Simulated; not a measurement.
LaHg. A set of calculations on one system.

Space group Pm-3m; the calculation finds a residual pressure of about 2 GPa at this fixed cell.

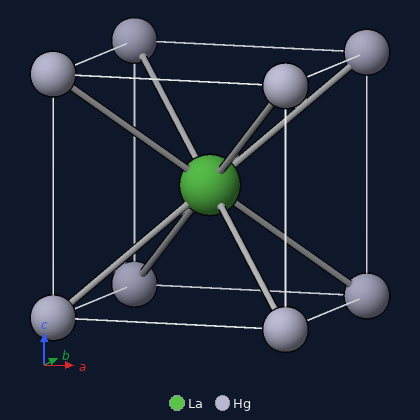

The conventional cell.

```xyz
2
Lattice="3.8640 0.0000 0.0000 0.0000 3.8640 0.0000 0.0000 0.0000 3.8640" Properties=species:S:1:pos:R:3 pbc="T T T"
La    1.9320    1.9320    1.9320
Hg    0.0000    0.0000    0.0000
```

Level of theory: DFT PBE, scalar-relativistic, plane waves, PAW.

Core electrons are frozen (PAW), so the maps are meaningful between the atoms, not at the nuclei.

### 1. Bonding charge

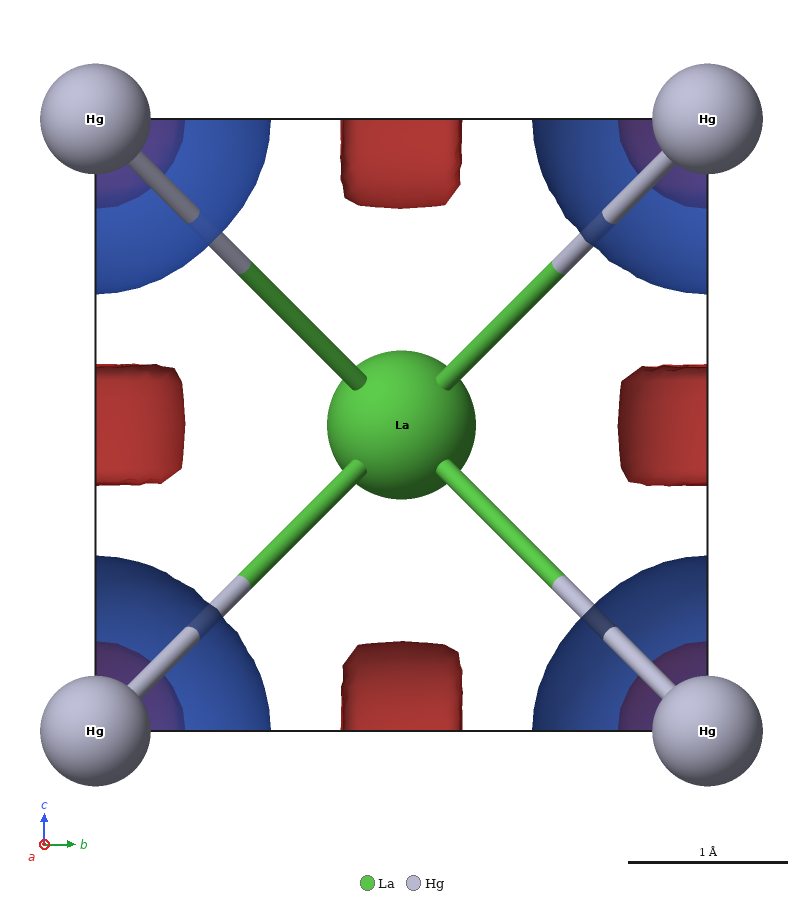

Deformation density (self-consistent density less superposed neutral spherical atoms): red surfaces at +0.015 and blue ones at −0.015 e/Å³, in the conventional cell seen along the a axis (the regions close to the nuclei are left out). Cores are masked to 1.0 Å (La) and 0.9 Å (Hg).

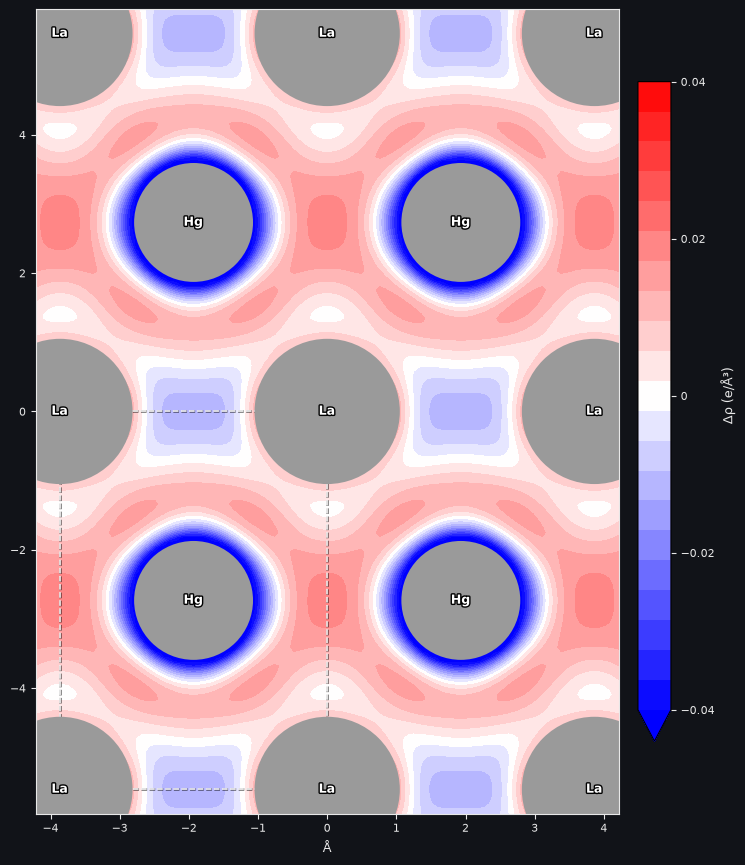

The same field as a map on the (101) plane of the conventional cell, with grey discs over the atomic cores.

> Describe the bonding charge.

Hg–La (3.35 Å): Δρ is +0.013 e/Å³ at the midpoint.
Over the whole cell, outside the masked cores, the largest gain, 0.019 e/Å³, lies 1.9 Å from a mercury nucleus, and the largest loss lies at the edge of the masked core of Hg.
In all about 0.17 e an atom is rearranged against the free atoms.

### 2. One group of states

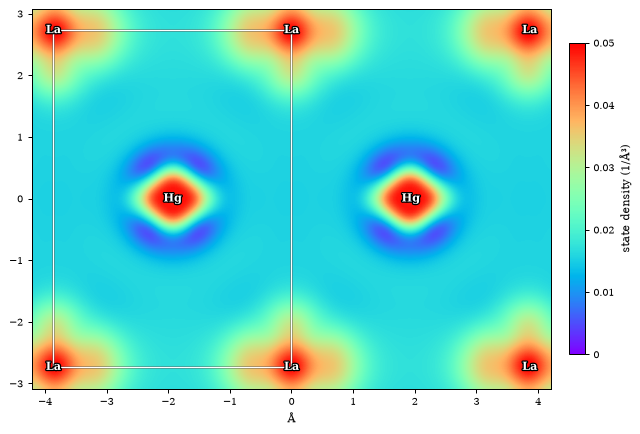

*Density of the Kohn–Sham states from −1.2 to 0.0 eV about the Fermi level (the filled states just under the Fermi level), scaled to one electron a cell: a map on the (011) plane of the conventional cell.*

> Describe these states.

Projected on a minimal set of atomic orbitals (Löwdin), they are La 5d (70 %) and La 6s (15 %). In space (atomic cells sized by Bader volumes) the density divides as Hg about 50 % and La about 50 %. The two measures disagree here: the projection uses a minimal set of atomic orbitals, while the spatial cells share out diffuse density by volume.

### 3. Doping

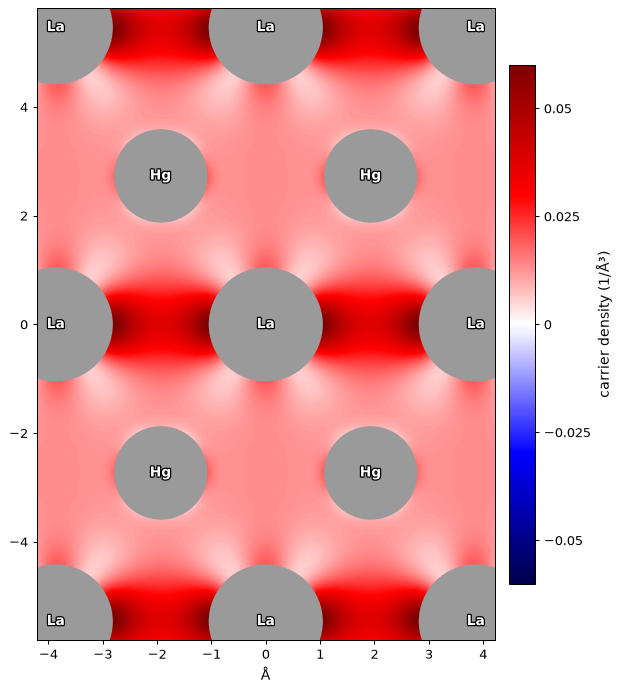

Where the extra electron sits when 0.25 electron is added to the 2-atom cell of the calculation (uniform compensating background, atoms fixed); the change of density for each carrier, counted positive where the carrier is: a map on the (101) plane of the conventional cell, with grey discs over the atomic cores. Cores are masked to 1.0 Å (La) and 0.9 Å (Hg).

> Describe the change of density.

Summed over atomic cells sized by the Bader volumes, the added electron divides as La about 55 % and Hg about 45 %; the most favoured element is La, which fills 45 % of the volume.
- Over the whole cell, outside the cores, it is densest at the edge of the masked core of La.
- The counter-flow of charge adds up to under 0.1 e for each carrier.
- These are shares of the net change, screening included; the states that take the carrier can be more concentrated.
- This is very heavy doping, far beyond the dilute limit.

### 4. Moving an atom

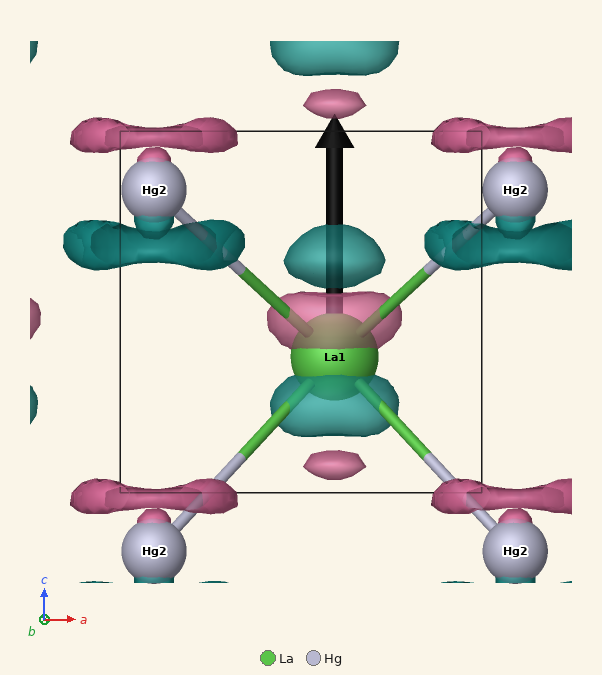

La1 was moved by 0.15 Å along [0 0 1] in the axes of the cell drawn (arrow, not to scale). Change of the density less the rigid motion of the neutral atom's own density: teal surfaces at +0.006 and pink ones at −0.006 e/Å³, in the cell of the calculation (origin moved) seen along the b axis.

> How do the electrons respond beyond following the atom?

About 0.06 e is rearranged in the cell. Outside the cores the largest gain lies at the edge of the masked core of La, and the largest loss, 0.008 e/Å³, lies 1.2 Å from a lanthanum nucleus.

> How much does the computed force on the atom change?

The force on it changes by 0.28 eV/Å along the move, against it: a stiffness of about 1.9 eV/Å² for this sublattice shift.

### 5. Change of volume

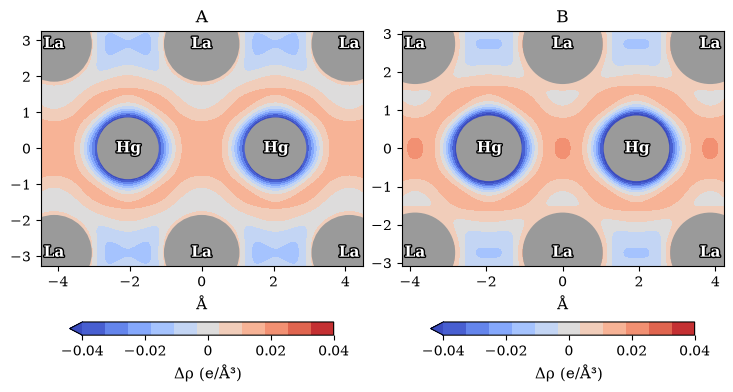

LaHg: deformation density on the (011̄) plane of the conventional cell at two volumes, with the same fractional coordinates and one colour scale. Grey discs cover the cores.

> Which panel is the larger cell, by how much, and what changes?

A is the larger cell: A has 120 % of the volume of B.
From B to A, Hg–La goes from 3.35 to 3.56 Å, and Δρ at its midpoint from +0.013 to +0.009 e/Å³.
The pressure is 2.2 GPa in B and −5.2 GPa in A.
The rearranged charge is 0.17 e an atom in B and 0.17 e in A.

### 6. Putting it together

The two pressures give a mean stiffness −ΔP/Δln V of about 40 GPa over this range, with the atoms held at their fractional positions.

Run times: 14 s (base cell), 4.9 s (state densities), 13 s (electron), 26 s (moved atom) and 14 s (scaled cell), on 1 thread of Arm Neoverse V1, on a shared host.
